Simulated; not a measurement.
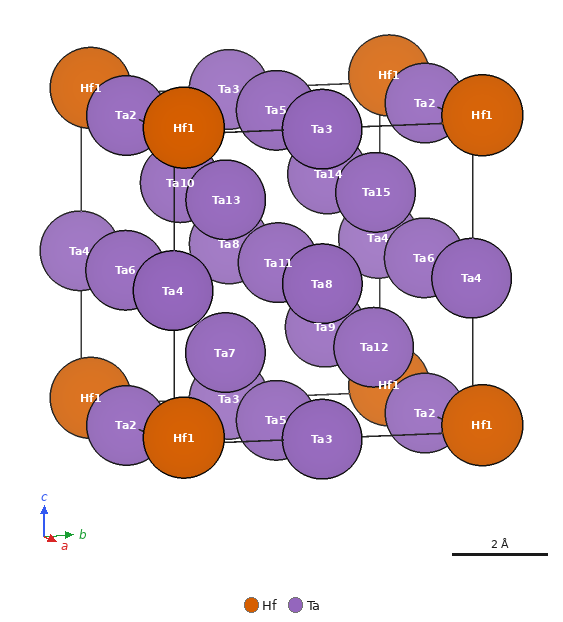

The structure as given in the input (spheres-only view of the cell of the calculation, seen slightly off an axis; atoms are numbered from 1 in the order of the input).

## Nudged elastic band, with input and output: HfTa₁₄ (part 1 of 2)

- system: HfTa₁₄ (defect cell, 15 atoms in the cell)
- method: DFT PBE, scalar-relativistic, plane waves, PAW, no spin polarisation

The structure derives from a Materials Project entry. It belongs to a series of runs on one base structure; here: climbing-image band for the jump of Hf by 2.31 A. Figures and captions count atoms from 1; the log counts them from 0 in places.

## The input
```yaml
crystal:
  lattice:
    - [6.6381247818, 0.0, 0.0]
    - [0.0, 6.6381247818, 0.0]
    - [0.0, 0.0, 6.6381247818]
  atoms:
    - { symbol: Hf, position: [0.0244902539, 0.0244902539, 0.0244902539] }
    - { symbol: Ta, position: [0.4964341045, -0.0029052081, -0.0029052081] }
    - { symbol: Ta, position: [-0.0029052081, 0.4964341045, -0.0029052081] }
    - { symbol: Ta, position: [-0.0029052081, -0.0029052081, 0.4964341045] }
    - { symbol: Ta, position: [0.4981088704, 0.4981088704, -0.0061479945] }
    - { symbol: Ta, position: [0.4981088704, -0.0061479945, 0.4981088704] }
    - { symbol: Ta, position: [0.7386175609, 0.2530755597, 0.2530755597] }
    - { symbol: Ta, position: [-0.0061479945, 0.4981088704, 0.4981088704] }
    - { symbol: Ta, position: [0.2530755597, 0.7386175609, 0.2530755597] }
    - { symbol: Ta, position: [0.2530755597, 0.2530755597, 0.7386175609] }
    - { symbol: Ta, position: [0.5029330001, 0.5029330001, 0.5029330001] }
    - { symbol: Ta, position: [0.7469674837, 0.7469674837, 0.251453486] }
    - { symbol: Ta, position: [0.7469674837, 0.251453486, 0.7469674837] }
    - { symbol: Ta, position: [0.251453486, 0.7469674837, 0.7469674837] }
    - { symbol: Ta, position: [0.7517261777, 0.7517261777, 0.7517261777] }
basis:
  ecutwfc: 420
  xc_grid: 2
kpoints:
  mp_grid: { grid: [4, 4, 4], shift: [0.5, 0.5, 0.5] }
hamiltonian:
  xc: pbe
scf:
  occupations: { method: gaussian, width: 0.1 }
output:
  forces: true
neb:
  images: 5
  f_tol: 0.05
  max_iterations: 70
  order_check: false
  final_atoms:
    - { symbol: Hf, position: [0.2255093496, 0.2255093496, 0.2255093496] }
    - { symbol: Ta, position: [0.5113825862, -0.0030755472, -0.0030755472] }
    - { symbol: Ta, position: [-0.0030755472, 0.5113825862, -0.0030755472] }
    - { symbol: Ta, position: [-0.0030755472, -0.0030755472, 0.5113825862] }
    - { symbol: Ta, position: [0.5030324933, 0.5030324933, -0.0014534496] }
    - { symbol: Ta, position: [0.5030324933, -0.0014534496, 0.5030324933] }
    - { symbol: Ta, position: [0.7535660944, 0.2529052341, 0.2529052341] }
    - { symbol: Ta, position: [-0.0014534496, 0.5030324933, 0.5030324933] }
    - { symbol: Ta, position: [0.2529052341, 0.7535660944, 0.2529052341] }
    - { symbol: Ta, position: [0.2529052341, 0.2529052341, 0.7535660944] }
    - { symbol: Ta, position: [0.4982737454, 0.4982737454, 0.4982737454] }
    - { symbol: Ta, position: [0.7518911455, 0.7518911455, 0.2561481279] }
    - { symbol: Ta, position: [0.7518911455, 0.2561481279, 0.7518911455] }
    - { symbol: Ta, position: [0.2561481279, 0.7518911455, 0.7518911455] }
    - { symbol: Ta, position: [0.7470668946, 0.7470668946, 0.7470668946] }
```

Run as:
```bash
dft run input.yaml --threads 4 --pin off --max-ram 8192MiB --backend cpu --events-out ev --progress --plain --runs-dir out
```

## What the program printed
```
Warning: neb: disabling space-group detection — the band's intermediate images generally break the endpoint symmetry, so no spatial operation reduces the k-mesh or symmetrises the density, except that a semilocal band can use its path's symmetry ahead of convergence; time reversal is kept, so that k and −k are solved as one point where they differ and the mesh holds both, and exact exchange and, on two spinor components, a DFT+U term hold to it where the run has them: on two components no moment then forms, and a state that bears one, which a typed moment (crystal.atoms[].spin; refused beside efield: under a hybrid functional) reaches, can lie lower, under hf by electronvolts; crystal.symmetry.detect: false (a key that needs symmetry detection or time reversal refuses this as the deck is read) with time_reversal: false beside it drops time reversal too
Engine: dft, x86_64-unknown-linux-gnu
Pseudopotentials: kind: paw
Pseudopotential: Hf, paw, valence charge 26, recommended cutoff 420 eV (normal), Hf.paw
Pseudopotential: Ta, paw, valence charge 13, recommended cutoff 420 eV (normal), Ta.paw
Functional definition: PBE
  parameter kappa = 0.804
  parameter beta = 0.06672455060314922
  exchange = pbe_x(kappa = kappa, mu = beta*pi^2/3)
  correlation = pbe_c(beta = beta)
parallel-image band execution: 4 concurrent image workers
NEB image 0
Crystal: 15 atoms, lattice volume = 292.507 Å³
Basis set: ecut = 420 eV, 5743 PW (Γ), exchange–correlation on 90×90×90 points (8 copies of the dense FFT grid, shifted against one another)
Bands: 125, of which v1, the nominal top of the filled ones, is band 104 counted from 1 (103 counted from 0)
Symmetry: 1 space group operations
k-points: 32 of 64 (time reversal used)
Non-local potential: Hf, projectors of the file, l = 0: 3, l = 1: 2, l = 2: 2, l = 3: 3
Non-local potential: Ta, projectors of the file, l = 0: 3, l = 1: 2, l = 2: 2, l = 3: 1
PAW form: soft (Blöchl's): semilocal exchange-correlation on the pseudo side does not see the compensation charge
PAW one-centre angular grid: Hf, 590 points (default); XC on 64 Gauss nodes
PAW one-centre angular grid: Ta, 590 points (default); XC on 64 Gauss nodes
Initial density: superposition of atomic densities (neutral atoms: chi_scale 0, normalization atom), corrected by the library's trained network
Initial wavefunctions: pseudopotential atomic-orbital guess
Functional: x = pbe(κ = 0.804, μ = 0.2195149727645171), c = pbe(β = 0.06672455060314922)
SCF iter   1: F=—  HF=-154769.731470 eV  |F-HF|=—  |Δ(HF+E_count)|=         —  Δρ=8.16e-3  dr2=7.60e-1  ethr=1.77e-3  ⟨swp⟩=6.0  Hψ=15783  notcnv=0  defer=21
preconditioner: auto → Kerker (q_TF=auto, 2.578 Å⁻¹)  [metal: Δε(μ)=0.011 eV  Ē_g=5.385 eV  σ=0.100 eV  W_gap=0.06  n_scr=80 (ndim 8)  ℏωp=20.4 eV  f_vac=0.001  D(μ)=17.82/eV (n_scr^D=178)]
SCF iter   2: F=—  HF=-154769.656007 eV  |F-HF|=—  |Δ(HF+E_count)|=   7.55e-2  Δρ=3.03e-3  dr2=4.73e-2  ethr=3.65e-4  ⟨swp⟩=1.0  Hψ=4608  notcnv=0  defer=21
SCF iter   3: F=—  HF=-154769.648449 eV  |F-HF|=—  |Δ(HF+E_count)|=   7.56e-3  Δρ=1.57e-3  dr2=1.47e-2  ethr=2.27e-5  ⟨swp⟩=2.0  Hψ=4285  notcnv=0  defer=21
SCF iter   4: F=—  HF=-154769.645640 eV  |F-HF|=—  |Δ(HF+E_count)|=   2.81e-3  Δρ=4.27e-4  dr2=1.58e-3  ethr=7.07e-6  ⟨swp⟩=2.0  Hψ=4821  notcnv=0  defer=21
SCF iter   5: F=—  HF=-154769.645499 eV  |F-HF|=—  |Δ(HF+E_count)|=   1.40e-4  Δρ=2.21e-4  dr2=3.46e-4  ethr=7.62e-7  ⟨swp⟩=2.0  Hψ=5165  notcnv=0  defer=21
SCF iter   6: F=—  HF=-154769.645457 eV  |F-HF|=—  |Δ(HF+E_count)|=   4.26e-5  Δρ=1.03e-4  dr2=6.85e-5  ethr=1.66e-7  ⟨swp⟩=2.0  Hψ=6521  notcnv=0  defer=21
SCF iter   7: F=—  HF=-154769.645192 eV  |F-HF|=—  |Δ(HF+E_count)|=   2.65e-4  Δρ=5.97e-5  dr2=1.95e-5  ethr=3.29e-8  ⟨swp⟩=2.0  Hψ=6608  notcnv=0  defer=22
SCF iter   8: F=—  HF=-154769.645193 eV  |F-HF|=—  |Δ(HF+E_count)|=   7.68e-7  Δρ=2.25e-5  dr2=3.40e-6  ethr=9.38e-9  ⟨swp⟩=2.0  Hψ=5064  notcnv=0  defer=22
SCF iter   9: F=—  HF=-154769.645193 eV  |F-HF|=—  |Δ(HF+E_count)|=   6.26e-8  Δρ=9.16e-6  dr2=5.65e-7  ethr=1.63e-9  ⟨swp⟩=2.0  Hψ=5055  notcnv=0  defer=22
SCF iter  10: F=—  HF=-154769.645193 eV  |F-HF|=—  |Δ(HF+E_count)|=   2.91e-8  Δρ=5.29e-6  dr2=2.24e-7  ethr=4.81e-11  ⟨swp⟩=5.0  Hψ=12955  notcnv=0
SCF iter  11: F=-154769.645193 eV  HF=-154769.645193 eV  |F-HF|=2.18e-9  |Δ(HF+E_count)|=   2.65e-9  Δρ=1.97e-6  dr2=2.34e-8  ethr=4.81e-11  ⟨swp⟩=4.0  Hψ=11577  notcnv=0
SCF 1 converged in 11 iterations: F = -154769.645193 eV  dr2 = 2.34e-8
  greatest PAW one-centre occupation: 1.000 electrons in one spin orbital (limit 2), on the Ta atom at site 6 (counted from 0), in its partial waves of l = 0
NSCF: frozen V_eff on 32 k-points
NEB image 6
SCF iter   1: F=—  HF=-154769.731329 eV  |F-HF|=—  |Δ(HF+E_count)|=         —  Δρ=8.16e-3  dr2=7.60e-1  ethr=1.77e-3  ⟨swp⟩=6.0  Hψ=15748  notcnv=0  defer=19
SCF iter   2: F=—  HF=-154769.655953 eV  |F-HF|=—  |Δ(HF+E_count)|=   7.54e-2  Δρ=3.03e-3  dr2=4.73e-2  ethr=3.65e-4  ⟨swp⟩=1.1  Hψ=4610  notcnv=0  defer=21
SCF iter   3: F=—  HF=-154769.648388 eV  |F-HF|=—  |Δ(HF+E_count)|=   7.56e-3  Δρ=1.57e-3  dr2=1.47e-2  ethr=2.27e-5  ⟨swp⟩=2.0  Hψ=4298  notcnv=0  defer=21
SCF iter   4: F=—  HF=-154769.645579 eV  |F-HF|=—  |Δ(HF+E_count)|=   2.81e-3  Δρ=4.27e-4  dr2=1.58e-3  ethr=7.07e-6  ⟨swp⟩=2.0  Hψ=4821  notcnv=0  defer=21
SCF iter   5: F=—  HF=-154769.645431 eV  |F-HF|=—  |Δ(HF+E_count)|=   1.47e-4  Δρ=2.20e-4  dr2=3.45e-4  ethr=7.62e-7  ⟨swp⟩=2.0  Hψ=5165  notcnv=0  defer=21
SCF iter   6: F=—  HF=-154769.645387 eV  |F-HF|=—  |Δ(HF+E_count)|=   4.43e-5  Δρ=1.03e-4  dr2=6.84e-5  ethr=1.66e-7  ⟨swp⟩=2.0  Hψ=6521  notcnv=0  defer=21
SCF iter   7: F=—  HF=-154769.645192 eV  |F-HF|=—  |Δ(HF+E_count)|=   1.95e-4  Δρ=5.96e-5  dr2=1.94e-5  ethr=3.29e-8  ⟨swp⟩=2.0  Hψ=6608  notcnv=0  defer=21
SCF iter   8: F=—  HF=-154769.645193 eV  |F-HF|=—  |Δ(HF+E_count)|=   7.28e-7  Δρ=2.25e-5  dr2=3.34e-6  ethr=9.35e-9  ⟨swp⟩=2.0  Hψ=5100  notcnv=0  defer=21
SCF iter   9: F=—  HF=-154769.645193 eV  |F-HF|=—  |Δ(HF+E_count)|=   6.91e-8  Δρ=9.18e-6  dr2=5.65e-7  ethr=1.61e-9  ⟨swp⟩=2.0  Hψ=5058  notcnv=0  defer=21
SCF iter  10: F=—  HF=-154769.645193 eV  |F-HF|=—  |Δ(HF+E_count)|=   3.02e-8  Δρ=5.27e-6  dr2=2.23e-7  ethr=4.81e-11  ⟨swp⟩=5.0  Hψ=12956  notcnv=0
SCF iter  11: F=-154769.645193 eV  HF=-154769.645193 eV  |F-HF|=1.31e-9  |Δ(HF+E_count)|=   3.26e-9  Δρ=1.93e-6  dr2=2.22e-8  ethr=4.81e-11  ⟨swp⟩=4.0  Hψ=11583  notcnv=0
SCF 2 converged in 11 iterations: F = -154769.645193 eV  dr2 = 2.22e-8
[... from here on the iterations of each SCF are left out, up to the last one ...]
NSCF: frozen V_eff on 32 k-points
NEB end point (image 0): max|allowed force component| = 1.734e-2 eV/Å (the criterion of neb.relax_end_points is 1.000e-2)
NEB end point (image 6): max|allowed force component| = 1.733e-2 eV/Å (the criterion of neb.relax_end_points is 1.000e-2)
NEB image 1
preconditioner: auto → Kerker (q_TF=auto, 2.578 Å⁻¹)  [metal: Δε(μ)=0.001 eV  Ē_g=5.407 eV  σ=0.100 eV  W_gap=0.01  n_scr=80 (ndim 8)  ℏωp=20.4 eV  f_vac=0.000  D(μ)=17.50/eV (n_scr^D=178)]
SCF 3 converged in 11 iterations: F = -154769.498708 eV  dr2 = 2.08e-8
NEB image 2
preconditioner: auto → Kerker (q_TF=auto, 2.578 Å⁻¹)  [metal: Δε(μ)=0.027 eV  Ē_g=5.424 eV  σ=0.100 eV  W_gap=0.15  n_scr=80 (ndim 8)  ℏωp=20.4 eV  f_vac=0.000  D(μ)=18.23/eV (n_scr^D=178)]
SCF 4 converged in 10 iterations: F = -154769.122028 eV  dr2 = 3.19e-8
NEB image 3
preconditioner: auto → Kerker (q_TF=auto, 2.578 Å⁻¹)  [metal: Δε(μ)=0.019 eV  Ē_g=5.434 eV  σ=0.100 eV  W_gap=0.11  n_scr=80 (ndim 8)  ℏωp=20.4 eV  f_vac=0.000  D(μ)=17.83/eV (n_scr^D=178)]
SCF 5 converged in 9 iterations: F = -154768.885588 eV  dr2 = 3.26e-8
NEB image 4
SCF 6 converged in 10 iterations: F = -154769.122022 eV  dr2 = 3.23e-8
NEB image 5
preconditioner: auto → Kerker (q_TF=auto, 2.578 Å⁻¹)  [metal: Δε(μ)=0.001 eV  Ē_g=5.407 eV  σ=0.100 eV  W_gap=0.01  n_scr=80 (ndim 8)  ℏωp=20.4 eV  f_vac=0.000  D(μ)=17.49/eV (n_scr^D=178)]
SCF 7 converged in 11 iterations: F = -154769.498704 eV  dr2 = 2.05e-8
NEB iter   1: max|band force component| = 6.660e-1 eV/Å  barrier→ = 0.7596 eV  barrier← = 0.7596 eV  Δτ_max = 0.1787 Å  (73 SCF iters)
NEB image 1
Initial density: handed on by an earlier stage of this run
Initial wavefunctions: those handed on with the density
preconditioner: auto → Kerker (q_TF=auto, 2.578 Å⁻¹)  [metal: Δε(μ)=0.010 eV  Ē_g=5.391 eV  σ=0.100 eV  W_gap=0.06  n_scr=80 (ndim 8)  ℏωp=20.4 eV  f_vac=0.000  D(μ)=22.02/eV (n_scr^D=250)]
SCF 8 converged in 9 iterations: F = -154769.377514 eV  dr2 = 5.78e-8
NEB image 2
preconditioner: auto → Kerker (q_TF=auto, 2.578 Å⁻¹)  [metal: Δε(μ)=0.028 eV  Ē_g=5.380 eV  σ=0.100 eV  W_gap=0.16  n_scr=80 (ndim 8)  ℏωp=20.4 eV  f_vac=0.000  D(μ)=20.42/eV (n_scr^D=250)]
SCF 9 converged in 9 iterations: F = -154768.867319 eV  dr2 = 4.83e-8
NEB image 3
preconditioner: auto → Kerker (q_TF=auto, 2.578 Å⁻¹)  [metal: Δε(μ)=0.002 eV  Ē_g=5.371 eV  σ=0.100 eV  W_gap=0.01  n_scr=80 (ndim 8)  ℏωp=20.4 eV  f_vac=0.000  D(μ)=20.27/eV (n_scr^D=202)]
SCF 10 converged in 10 iterations: F = -154768.549962 eV  dr2 = 4.41e-9
NEB image 4
SCF 11 converged in 9 iterations: F = -154768.867314 eV  dr2 = 4.84e-8
NEB image 5
SCF 12 converged in 9 iterations: F = -154769.377509 eV  dr2 = 5.79e-8
NEB iter   2: max|band force component| = 1.091e0 eV/Å  barrier→ = 1.0952 eV  barrier← = 1.0952 eV  Δτ_max = 0.0892 Å  (46 SCF iters)
NEB image 1
preconditioner: auto → Kerker (q_TF=auto, 2.578 Å⁻¹)  [metal: Δε(μ)=0.012 eV  Ē_g=5.409 eV  σ=0.100 eV  W_gap=0.07  n_scr=80 (ndim 8)  ℏωp=20.4 eV  f_vac=0.000  D(μ)=19.93/eV (n_scr^D=202)]
SCF 13 converged in 8 iterations: F = -154769.527066 eV  dr2 = 7.58e-8
NEB image 2
preconditioner: auto → Kerker (q_TF=auto, 2.578 Å⁻¹)  [metal: Δε(μ)=0.021 eV  Ē_g=5.462 eV  σ=0.100 eV  W_gap=0.12  n_scr=80 (ndim 8)  ℏωp=20.4 eV  f_vac=0.000  D(μ)=20.03/eV (n_scr^D=202)]
SCF 14 converged in 11 iterations: F = -154769.233855 eV  dr2 = 3.00e-8
NEB image 3
preconditioner: auto → Kerker (q_TF=auto, 2.578 Å⁻¹)  [metal: Δε(μ)=0.017 eV  Ē_g=5.494 eV  σ=0.100 eV  W_gap=0.09  n_scr=80 (ndim 8)  ℏωp=20.4 eV  f_vac=0.000  D(μ)=20.12/eV (n_scr^D=202)]
SCF 15 converged in 10 iterations: F = -154769.008070 eV  dr2 = 2.87e-8
NEB image 4
SCF 16 converged in 11 iterations: F = -154769.233854 eV  dr2 = 3.01e-8
NEB image 5
SCF 17 converged in 8 iterations: F = -154769.527065 eV  dr2 = 7.58e-8
NEB iter   3: max|band force component| = 2.902e-1 eV/Å  barrier→ = 0.6371 eV  barrier← = 0.6371 eV  CI = image 3  Δτ_max = 0.0318 Å  (48 SCF iters)
NEB image 1
preconditioner: auto → Kerker (q_TF=auto, 2.578 Å⁻¹)  [metal: Δε(μ)=0.010 eV  Ē_g=5.394 eV  σ=0.100 eV  W_gap=0.06  n_scr=80 (ndim 8)  ℏωp=20.4 eV  f_vac=0.000  D(μ)=20.37/eV (n_scr^D=250)]
SCF 18 converged in 8 iterations: F = -154769.529284 eV  dr2 = 6.85e-9
NEB image 2
preconditioner: auto → Kerker (q_TF=auto, 2.578 Å⁻¹)  [metal: Δε(μ)=0.030 eV  Ē_g=5.417 eV  σ=0.100 eV  W_gap=0.17  n_scr=80 (ndim 8)  ℏωp=20.4 eV  f_vac=0.000  D(μ)=20.61/eV (n_scr^D=250)]
SCF 19 converged in 9 iterations: F = -154769.238803 eV  dr2 = 1.13e-8
NEB image 3
preconditioner: auto → Kerker (q_TF=auto, 2.578 Å⁻¹)  [metal: Δε(μ)=0.038 eV  Ē_g=5.432 eV  σ=0.100 eV  W_gap=0.21  n_scr=80 (ndim 8)  ℏωp=20.4 eV  f_vac=0.000  D(μ)=19.96/eV (n_scr^D=202)]
SCF 20 converged in 9 iterations: F = -154769.015321 eV  dr2 = 6.42e-9
NEB image 4
SCF 21 converged in 9 iterations: F = -154769.238802 eV  dr2 = 1.13e-8
NEB image 5
iter 1 solved again at ethr=4.73e-6 eV; its pass at ethr=3.10e-3 eV (dr2=9.83e-3 eV) is discarded
SCF iter   1: F=—  HF=-154769.531072 eV  |F-HF|=—  |Δ(HF+E_count)|=         —  Δρ=1.13e-3  dr2=9.69e-3  ethr=4.73e-6  ⟨swp⟩=2.1  Hψ=15024  notcnv=0
SCF iter   2: F=—  HF=-154769.529924 eV  |F-HF|=—  |Δ(HF+E_count)|=   1.15e-3  Δρ=5.99e-4  dr2=2.03e-3  ethr=4.66e-6  ⟨swp⟩=1.1  Hψ=4005  notcnv=0
SCF iter   3: F=—  HF=-154769.529546 eV  |F-HF|=—  |Δ(HF+E_count)|=   3.78e-4  Δρ=2.05e-4  dr2=3.34e-4  ethr=9.74e-7  ⟨swp⟩=2.0  Hψ=5409  notcnv=0
SCF iter   4: F=—  HF=-154769.529495 eV  |F-HF|=—  |Δ(HF+E_count)|=   5.16e-5  Δρ=6.58e-5  dr2=2.72e-5  ethr=1.60e-7  ⟨swp⟩=2.0  Hψ=6890  notcnv=0
SCF iter   5: F=—  HF=-154769.529283 eV  |F-HF|=—  |Δ(HF+E_count)|=   2.12e-4  Δρ=2.85e-5  dr2=3.26e-6  ethr=1.31e-8  ⟨swp⟩=2.0  Hψ=6869  notcnv=0
SCF iter   6: F=—  HF=-154769.529282 eV  |F-HF|=—  |Δ(HF+E_count)|=   8.74e-7  Δρ=1.21e-5  dr2=4.88e-7  ethr=1.57e-9  ⟨swp⟩=2.0  Hψ=5364  notcnv=0
SCF iter   7: F=—  HF=-154769.529282 eV  |F-HF|=—  |Δ(HF+E_count)|=   2.08e-8  Δρ=5.10e-6  dr2=1.61e-7  ethr=4.81e-11  ⟨swp⟩=4.2  Hψ=12540  notcnv=0
SCF iter   8: F=-154769.529282 eV  HF=-154769.529282 eV  |F-HF|=1.08e-9  |Δ(HF+E_count)|=   1.68e-8  Δρ=1.39e-6  dr2=6.85e-9  ethr=4.81e-11  ⟨swp⟩=4.1  Hψ=11694  notcnv=0
SCF 22 converged in 8 iterations: F = -154769.529282 eV  dr2 = 6.85e-9
NEB image 1
NSCF: frozen V_eff on 32 k-points
NEB image 2
NSCF: frozen V_eff on 32 k-points
NEB image 4
NSCF: frozen V_eff on 32 k-points
NEB image 5
NSCF: frozen V_eff on 32 k-points
NEB image 3
NSCF: frozen V_eff on 32 k-points
the band table was solved once a step of the walk had ended and its energy, with any forces and stress, was formed, with the checks that follow a solve (15903 applications of the Hamiltonian). They found nothing against the state; the energy, forces and stress were not computed again (output.eigenvalues in the input reference)
NEB iter   4: max|band force component| = 3.546e-2 eV/Å  barrier→ = 0.6299 eV  barrier← = 0.6299 eV  CI = image 3  Δτ_max = 0.0000 Å  (43 SCF iters)
```

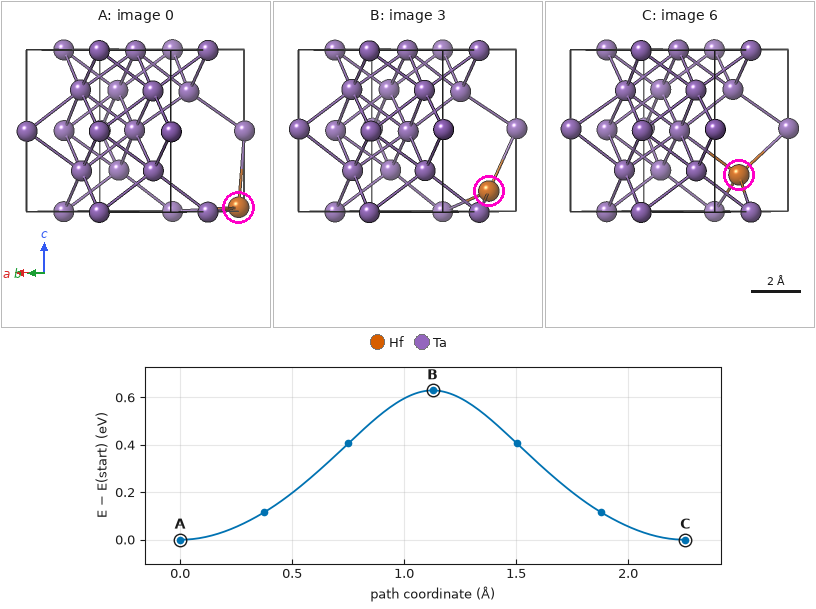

Images of the last band (counted from 0; ball-and-stick, simulation cell, seen at an oblique angle), with the moving atom and its periodic copies ringed, above the energy along the path; the line is a cubic interpolation that uses the forces. The highest image is number 3, 0.630 eV above the start and 0.630 eV above the end (the climbing image); start and end have the same energy. The path is 2.25 Å long, and Hf1 moves most (2.31 Å). The band converged in 4 iterations.

```
SCF converged after 9 iterations
Free energy (F): -154769.015321 eV
Harris-Foulkes:  -154769.015321 eV  (|F-HF|=5.03e-9)
Internal energy: -154768.915331 eV  (E = F + TS)
E sigma→0 (E₀):  -154768.965326 eV
Entropy (-TS):   -0.099989 eV (-6.666 meV/atom)
Fermi energy:    17.492584 eV
--- Per-component energies (eV) ---
  E_band       = -1699.681824
  E_kinetic    = 5536.063910
  E_local      = -14670.467573  (includes V_loc(G=0)·N_el)
  E_nonlocal   = -1036.182880
  E_hartree    = 5871.669926
  E_xc         = -3352.242945
  E_vxc        = -3114.601542  (∫ρ·V_xc dr)
  E_paw        = -124479.454938  (= ΣΔE_a)
  E_vpaw       = -157.837432  (= ΣTr[D̂ρ^β])
  E_aug_tail   = 0.001995  (compensation charges beyond the density's cutoff)
  E_ewald      = -22638.302826
  E_smearing   = -0.099989  (= −TS)
  E_closure    = 0.000000  (closes the sum)
  Σ components = -154769.015321   (vs F -154769.015321, Δ=0.00e0)
--- Forces (eV/Å), atoms counted from 1 ---
  atom   1  Hf     0.00000051     0.00000006     0.00000069
  atom   2  Ta     0.01949602     0.01195253     0.01195336
  atom   3  Ta     0.01195123     0.01949515     0.01195342
  atom   4  Ta     0.01195101     0.01195238     0.01949438
  atom   5  Ta    -0.01329607    -0.01329749     0.01412704
  atom   6  Ta    -0.01329612     0.01412666    -0.01329793
  atom   7  Ta    -0.01949765    -0.01195295    -0.01195283
  atom   8  Ta     0.01412451    -0.01329763    -0.01329823
  atom   9  Ta    -0.01195122    -0.01949572    -0.01195289
  atom  10  Ta    -0.01195092    -0.01195285    -0.01949570
  atom  11  Ta    -0.00719057    -0.00719227    -0.00719281
  atom  12  Ta     0.01329624     0.01329828    -0.01412699
  atom  13  Ta     0.01329626    -0.01412754     0.01329785
  atom  14  Ta    -0.01412454     0.01329826     0.01329779
  atom  15  Ta     0.00719081     0.00719268     0.00719242
  max |Σ_I F_I| component: 4.98e-7 eV/Å
--- Band table (eV; the first three rows and the last of 32) ---
```

Run time: a run of the PBE path search behind this (15 atoms in its input) took 10 min of wall time on 4 threads of Intel Xeon Platinum 8559C (Emerald Rapids), with a peak memory of 4.6 GiB. The host was shared, so the time is rough. The program was a development build.
